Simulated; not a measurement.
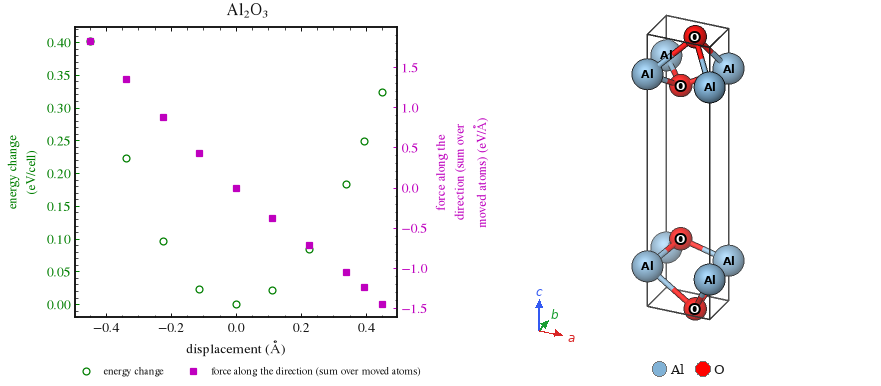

Computed with an electronic-structure code: one atom of a crystal moved along a line, all else fixed, by plane-wave density functional theory with PAW datasets, free energies less that of the undisturbed cell; scalar-relativistic. Level: LDA, no spin polarisation.

- wave cutoff: 420 eV
- k mesh: 12×12×4
- occupations: Gaussian
- smearing width: 0.05 eV
- k shift: (0, 0, 0) (mesh steps)
- start: relaxed
- moved atom: 4
- direction: (0, 1, 0) (Cartesian unit vector)

Starting cell:
```xyz
5
Lattice="2.8381 0.0000 0.0000 -1.4191 2.4579 0.0000 0.0000 0.0000 9.3399" Properties=species:S:1:pos:R:3 pbc="T T T"
Al    0.0000    0.0000    1.3726
Al    0.0000    0.0000    7.9673
O     0.0000    1.6386    2.0401
O     1.4191    0.8193    0.0000
O     0.0000    1.6386    7.2999
```

Figure. Energy change and force along the direction (sum over moved atoms) against displacement for Al₂O₃, space group P-6m2 (No. 187). The cell is drawn beside the plot.

The energy rises on both sides of the starting structure, which is therefore the lowest of these points. The energy change is 0.4022 eV/cell at displacement −0.4500 Å and 0.3241 eV/cell at 0.4500 Å; the lowest computed point is at displacement 0.0000 Å (0.0000 eV/cell), and no other minimum shows. The force along the direction (sum over moved atoms) falls from 1.83 eV/Å at displacement −0.4500 Å to −1.45 eV/Å at 0.4500 Å, and changes sign near 0.00 Å. The harmonic force constant k (E = k x²/2 near the start) is 3.61 eV/Å².

Run times: 10 of the runs behind this (LDA single point; inputs of 5 atoms) took 8.2 to 17 s of wall time each (median 13 s), on one thread of Intel Xeon Platinum 8259CL (Skylake/Cascade Lake). Launch command: `dft run input.yaml --threads 1 --pin off --max-ram 2560MiB --backend cpu --events-out ev --progress --plain --runs-dir out`. The hosts were shared, so the times are rough. The program was a development build.
